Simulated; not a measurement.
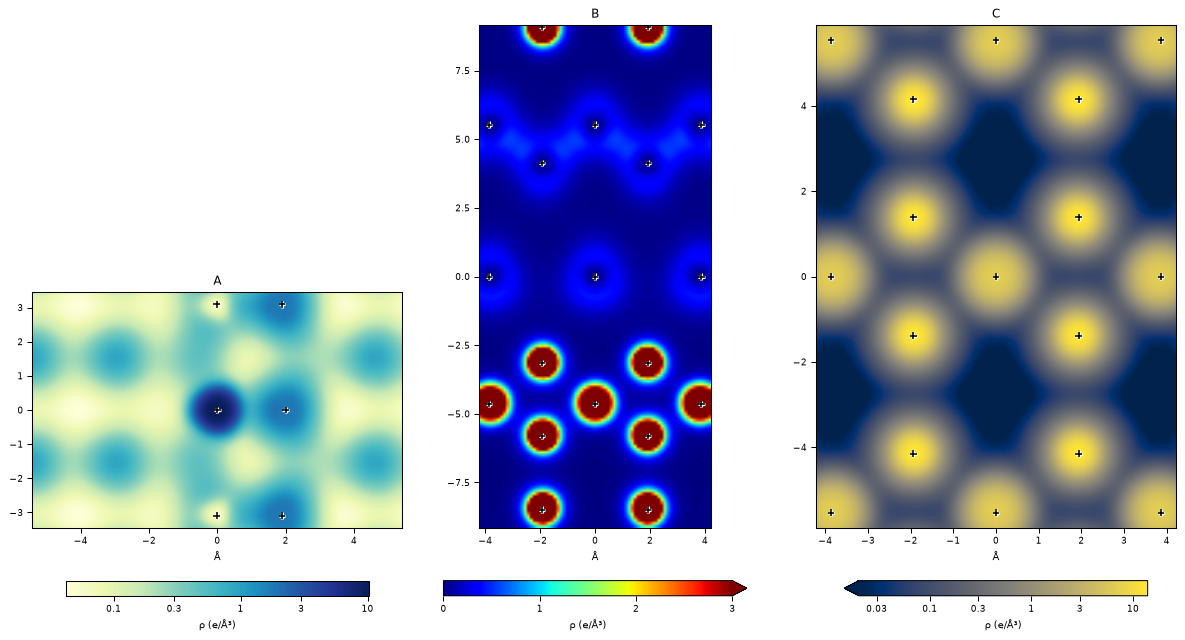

The valence pseudo-density of 3 systems, each on a plane through atoms (crosses mark nuclei in the plane).

These are results of an electronic-structure code, DFT PBE, scalar-relativistic, plane waves, PAW, not measurements.

System 1: CaF2, the (100) plane of the conventional cell. Space group I4/mmm; a structure from a database of computed crystals, not necessarily the ambient phase; changed on purpose from its base cell (band edges of the strained film's bulk).

System 2: CaSi2F2 (interface cell), the (010) plane of the calculation cell. 

```cif
data_structure
_symmetry_space_group_name_H-M 'P 1'
_symmetry_Int_Tables_number 1
_cell_length_a 3.8679
_cell_length_b 3.8679
_cell_length_c 17.5885
_cell_angle_alpha 90.000
_cell_angle_beta 90.000
_cell_angle_gamma 90.000
_cell_volume 263.14
loop_
_atom_site_label
_atom_site_type_symbol
_atom_site_fract_x
_atom_site_fract_y
_atom_site_fract_z
_atom_site_occupancy
Si1 Si 0.00000 0.50000 0.07595 1
Si2 Si 0.00000 0.00000 0.15468 1
Si3 Si 0.50000 0.00000 0.23332 1
Si4 Si 0.50000 0.50000 0.31116 1
Si5 Si 0.00000 0.50000 0.39066 1
Si6 Si 0.00000 0.00000 0.45996 1
F1 F 0.00000 0.00000 0.55380 1
F2 F 0.50000 0.50000 0.59354 1
Ca1 Ca 0.50000 0.00000 0.65397 1
F3 F 0.50000 0.50000 0.74554 1
F4 F 0.00000 0.00000 0.72734 1
Ca2 Ca 0.00000 0.50000 0.81225 1
F5 F 0.00000 0.00000 0.89166 1
F6 F 0.50000 0.50000 0.89710 1
Ca3 Ca 0.50000 0.00000 0.96712 1
```

System 3: TiSi15C16 (cell with a defect), the (11̄0) plane of the calculation cell. The program warned that a starting moment wasn't kept; spin-polarised, but the moments vanished.

```
Ti Si C
1.0
     3.09412   -5.35917    0.00000
    -6.18824    0.00000    0.00000
     0.00000    0.00000  -10.12934
Ti Si C
1 15 16
Cartesian
  0.0011 -1.7828 -0.6455
  1.5502 -4.4612 -0.6246
  -3.0931 -1.7851 -0.6246
  -1.5480 -4.4612 -0.6246
  -1.5475 -0.8886 -5.6900
  0.0012 -3.5711 -5.6900
  -4.6384 -0.8886 -5.6900
  -3.0929 -3.5691 -5.6920
  -1.5532 -2.6802 -3.1781
  0.0012 -5.3556 -3.1553
  -4.6327 -2.6803 -3.1781
  -3.0929 -5.3471 -3.1780
  -4.6329 -2.6801 -8.2040
  -3.0929 -5.3472 -8.2041
  -1.5532 -2.6801 -8.2040
  0.0011 -5.3555 -8.2231
  0.0012 -1.7828 -2.6475
  1.5507 -4.4610 -2.5331
  -3.0930 -1.7857 -2.5331
  -1.5483 -4.4609 -2.5331
  -1.5480 -0.8883 -7.5922
  0.0011 -3.5716 -7.5922
  -4.6380 -0.8883 -7.5923
  -3.0930 -3.5692 -7.5681
  -3.0930 -5.3486 -5.0687
  -4.6340 -2.6794 -5.0688
  0.0012 -5.3556 -5.0514
  -1.5518 -2.6794 -5.0688
  -1.6131 -2.7147 -10.0806
  0.0011 -5.3556 -10.1237
  -4.5730 -2.7148 -10.0806
  -3.0930 -5.2780 -10.0806
```

Match each panel to its system.

Panel A is system 3, TiSi15C16: the plane holds Ti, Si and C. Ti–C (2.00 Å): ρ at the midpoint is about 0.79 e/Å³. Panel B is system 2, CaSi2F2: the plane holds Si, F and Ca. Panel C is system 1, CaF2: the plane holds Ca and F. Ca–F (2.38 Å): ρ at the midpoint is about 0.22 e/Å³.

Wall-clock times: PBE single point (3 atoms), 6.9 s; PBE relaxation (32 atoms), 2.5 min; PBE cell relaxation (15 atoms), 6.7 min. They ran on 4 threads of Intel Xeon at 2.5 GHz (Skylake/Cascade Lake). Launch command: `dft run input.yaml --threads 4 --pin off --max-ram 8192MiB --backend cpu --events-out ev --progress --plain --runs-dir out`. Each time covers all that its run computed. The hosts were shared, and the program was a development build.
